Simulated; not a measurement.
System: rocksalt AgI, space group Fm-3m (No. 225), 2 atoms in the primitive cell. The cell is scaled uniformly. Computed with an electronic-structure code: LDA, all-electron LAPW, no spin polarisation, no spin-orbit coupling, 8×8×8 k mesh, Gaussian smearing of 0.01 eV.

At a = 6.169 Å the lowest conduction levels at the points plotted lie 0.52 eV (X), 0.71 eV (Γ), 1.94 eV (K) and 2.92 eV (W) above the valence top at L.

> How does each level move from a = 6.043 Å to a = 6.290 Å?

X rises by 0.30 eV, Γ falls by 0.10 eV, K rises by 0.13 eV and W falls by 0.16 eV. Straight lines against ln V have slopes of +2.5 eV at X, −0.9 eV at Γ, +1.1 eV at K and −1.4 eV at W.

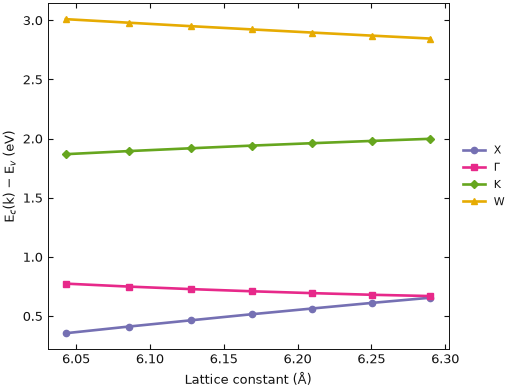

Lowest conduction level at each named k point, counted from the valence-band top at L.

```csv
cell,X (eV),Γ (eV),K (eV),W (eV),pressure (GPa)
a = 6.043 Å,0.36,0.77,1.87,3.01,−3.3
a = 6.086 Å,0.41,0.75,1.90,2.98,−4.0
a = 6.128 Å,0.46,0.73,1.92,2.95,−4.7
a = 6.169 Å,0.52,0.71,1.94,2.92,−5.2
a = 6.210 Å,0.56,0.69,1.96,2.90,−5.7
a = 6.250 Å,0.61,0.68,1.98,2.87,−6.1
a = 6.290 Å,0.66,0.67,2.00,2.85,−6.4
```

Spin-orbit coupling is left out, which matters for I. LDA, GGA and most meta-GGA functionals understate gaps. The usual form of AgI is wurtzite or zincblende.

Cost: 7 timed runs behind this (LDA single point; inputs of 2 atoms) took 7.1 to 8.8 s of wall time each (median 8.5 s), on one thread of AMD EPYC 7R43 (Zen 3). Launch command: `dft run input.yaml --threads 1 --pin off --max-ram 3072MiB --backend cpu --events-out ev --progress --plain --runs-dir out`. The hosts were shared, so the times are rough. The program was a development build.
